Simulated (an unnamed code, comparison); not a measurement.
System: CaBi₂ (orthorhombic ZrSi2 type), space group Cmcm (No. 63).

Calculation (unnamed code): density functional and related methods for the ideal system with static nuclei, beside a published experiment.

```json
{"setting": "measurement temperature", "value": "300 K"}
{"setting": "method", "value": "PBE+D3(BJ)"}
{"setting": "wave cutoff", "value": "420 eV"}
{"setting": "k mesh", "value": "8x8x8"}
```

The measurement: powder XRD, Le Bail fit; powder.

What does the calculation give for the comparison of calculated and measured values of the lattice constant? The cases: a; b; c.

The mean deviation, computed less measured, is −0.13 Å and the mean absolute deviation 0.14 Å. The largest miss is that of b: 16.77 computed against 17.08 Å measured. The values, computed (measured): a 4.71 (4.70); b 16.77 (17.08); c 4.52 (4.61).

```json
{"value": "a", "computed lattice constant (Å)": "4.71", "measured": "4.70"}
{"value": "b", "computed lattice constant (Å)": "16.77", "measured": "17.08"}
{"value": "c", "computed lattice constant (Å)": "4.52", "measured": "4.61"}
```

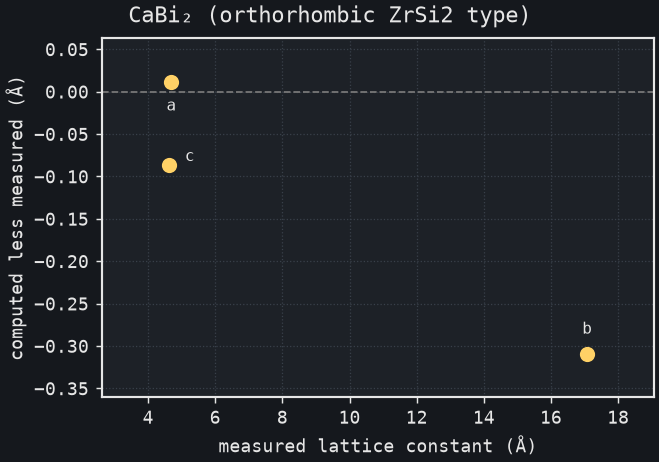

The deviations are plotted against the measured values.

Note: about the measurement of a: crushed flux-grown crystals with Bi impurity phase; room temperature presumed; Rietveld fit gives 4.6970(5); same axis in the same Cmcm setting; measured at room temperature, computed with static nuclei; about the measurement of b: crushed flux-grown crystals with Bi impurity phase; room temperature presumed; Rietveld fit gives 17.069(2); same long axis in the same Cmcm setting; measured at room temperature, computed with static nuclei; about the measurement of c: crushed flux-grown crystals with Bi impurity phase; room temperature presumed; Rietveld fit gives 4.6127(4); same axis in the same Cmcm setting; measured at room temperature, computed with static nuclei.

Notes kept with the whole set of runs made for this paper; some concern runs or levels that aren't shown here:
- Warning in the output of PBE, cutoff lowered to 240 eV probe on 4×4×4, PBE, cutoff lowered to 240 eV relax on 8×8×8, PBE, cutoff lowered to 240 eV tightm on 8×8×8, PBE, cutoff lowered to 240 eV elastic on 8×8×8: Warning: basis.ecutwfc = 240 eV is below the records' recommended 420 eV, and the density's cutoff is lower with it unless basis.ecutrho_ratio is high enough to keep the records' density cutoff: compare with a run at a higher cutoff
- The PBE, cutoff lowered to 240 eV energy-volume fit is poor and is not used.
- Cells, moduli and phonons were computed without spin-orbit coupling.
- The levels marked 'coarse k mesh' or 'cutoff lowered' are unconverged on purpose, to show what the saving costs.
- The runs used are flagged as follows: the cutoff lies below the one recommended for the datasets (PBE, cutoff lowered to 240 eV probe on 4×4×4, PBE, cutoff lowered to 240 eV relax on 8×8×8, PBE, cutoff lowered to 240 eV tightm on 8×8×8, PBE, cutoff lowered to 240 eV elastic on 8×8×8).
- The levels differ in their occupations: smearing of 0.15 eV for PBE, coarse k mesh, PBE, cutoff lowered to 240 eV, PBE; smearing of 0.1 eV for LDA, PBE+D3(BJ), PBEsol, r2SCAN.

Wall times with 6 atoms in the input, where recorded: PBE single point (2 runs), 2.5 to 5.3 s each on 2 threads; PBE+D3(BJ) cell relaxation, 24 s on 4 threads; PBEsol cell relaxation, 26 s on 4 threads; LDA cell relaxation, 33 s on 4 threads; r2SCAN cell relaxation, 68 s on 4 threads; PBE cell relaxation (5 runs), 27 s to 7.7 min each on 2 to 4 threads; PBE elastic-constant run (3 runs), 7 to 19 min each on 2 to 4 threads. They ran on various AMD EPYC, Arm Neoverse and Intel Xeon processors. Launch command of the longest: `dft run input.yaml --threads 4 --pin off --max-ram 10240MiB --backend cpu --events-out ev --progress --plain --runs-dir out`. The times give a sense of scale, and aren't a controlled comparison. The hosts were shared, and the unnamed code was a development build.
